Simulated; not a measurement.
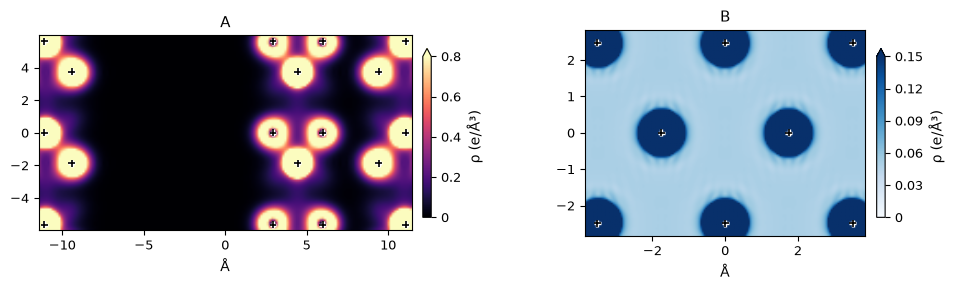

The valence charge density (pseudo) of 2 systems, each on a plane through atoms (crosses mark nuclei in the plane).

The calculation used Kohn-Sham DFT of a periodic cell, r2SCAN, built-in PAW.

System 1: Li, the (011) plane of the conventional cell. Space group Im-3m.

```
Li
1.0
     3.50930    0.00000    0.00000
     0.00000    3.50930    0.00000
     0.00000    0.00000    3.50930
Li
2
Direct
  0.00000 0.00000 0.00000
  0.50000 0.50000 0.50000
```

System 2: MoSeS, the (110) plane of the conventional cell. Space group P3m1; a structure from a database of computed crystals, not necessarily the ambient phase.

> Match each panel to its system.

Panel A is system 2, MoSeS: the plane holds Mo, Se and S. Mo–S (2.42 Å): the density is about 0.6 e/Å³ at the midpoint. Panel B is system 1, Li: the plane holds Li. Li–Li (3.04 Å): ρ at the midpoint is about 0.05 e/Å³.

Wall time of the runs: r2SCAN single point, 0.99 s on 2 threads of AMD EPYC 7R13 (Zen 3); r2SCAN band structure (6 atoms), 1.7 min on 2 threads of Arm Neoverse V1. The times give a sense of scale, and aren't a controlled comparison. The hosts were shared, and the program was a development build.
